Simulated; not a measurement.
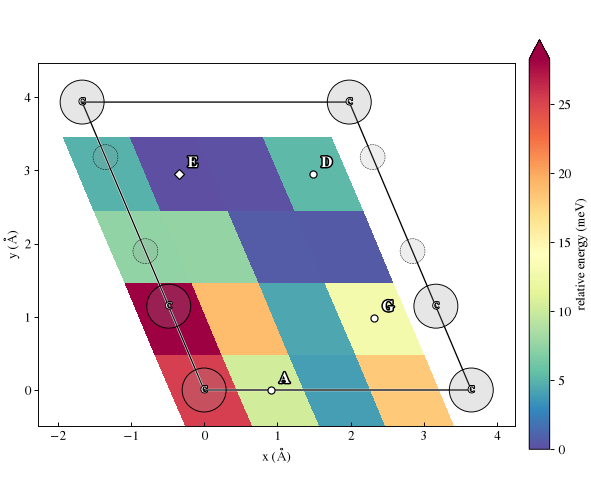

CO on a C(110) slab cut from the R-3m phase, its upper half relaxed before the scan (10 atoms of substrate and one adsorbate in a 1 × 1 cell). CO (O end down) is moved over the surface cell at a fixed height above a rigid substrate; the origin of the map has the adsorbate above C9; the height is held at 3.20 Å. Places are given modulo a cell vector. The map is drawn in real space over the plane of the surface. The grid has 4 × 4 points. Energies: meV, counted from the lowest grid point. With one adsorbate in each 1 × 1 cell, its nearest image is 3.6 Å away, so neighbouring adsorbates interact. At a fixed height the lowest place need not be the adsorption site. Theory: DFT PBE+D3(BJ), scalar-relativistic, plane waves, PAW. Settings: cutoff 420 eV, k-mesh 8×7×1, gaussian smearing 0.05 eV, no spin polarisation.

Drawn: one coloured cell a grid point, labelled circles for the atoms of the top layer and small ones for the second layer, the outline of one cell of the plane, one colour for all values above the top of the scale, lettered points.

Question: Is A the lowest point of the computed grid?

Answer: No. A lies 10.4 meV above the lowest grid point, which is at (1/4, 3/4) of the cell vectors.

Question: Rank the lettered points by energy, lowest first.

Answer: E (0.0 meV), D (5.2 meV), A (10.4 meV), G (12.7 meV).

PAW datasets: the set soft_1.

Run time: the run behind this (12 atoms in its input) took 11 min (wall time) on one thread of Arm Neoverse V2. The command was `dft run input.yaml --threads 1 --pin off --max-ram 3072MiB --backend cpu --events-out ev --progress --plain --runs-dir out`. The host was shared, and the program was a development build.
